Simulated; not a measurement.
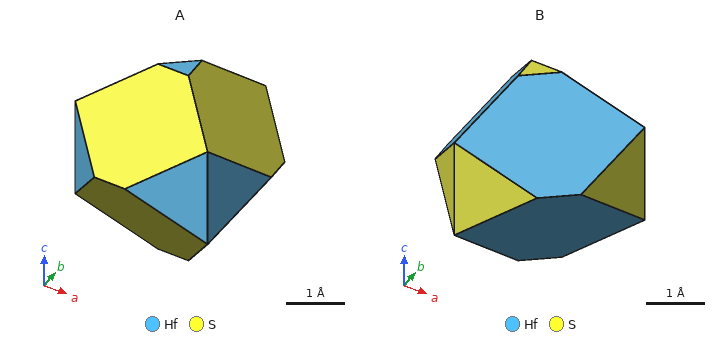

Computed Voronoi cells of the 2 sites of this structure, drawn to one scale and in one orientation; each face has the colour of the neighbour behind it.

HfS, space group P-6m2 (No. 187), a = 3.385 Å, b = 3.385 Å, c = 3.429 Å, α = 90.00°, β = 90.00°, γ = 120.00°

```csv
site,Wyckoff,x,y,z
Hf,1a,0.0000,0.0000,0.0000
S,1f,0.6667,0.3333,0.5000
```

The structure is a calculation's input; it may be strained or unrelaxed.

Question: Which cell belongs to which site?

Answer: A is Hf (12 faces above 1 % of the solid angle, 17.0 Å³, mostly facing S); B is S (12 faces above 1 % of the solid angle, 17.0 Å³, mostly facing Hf).

Timing: the LDA single point behind this (2 atoms in its input) took 16 s of wall time on one thread (processor not recorded). The program was a development build.
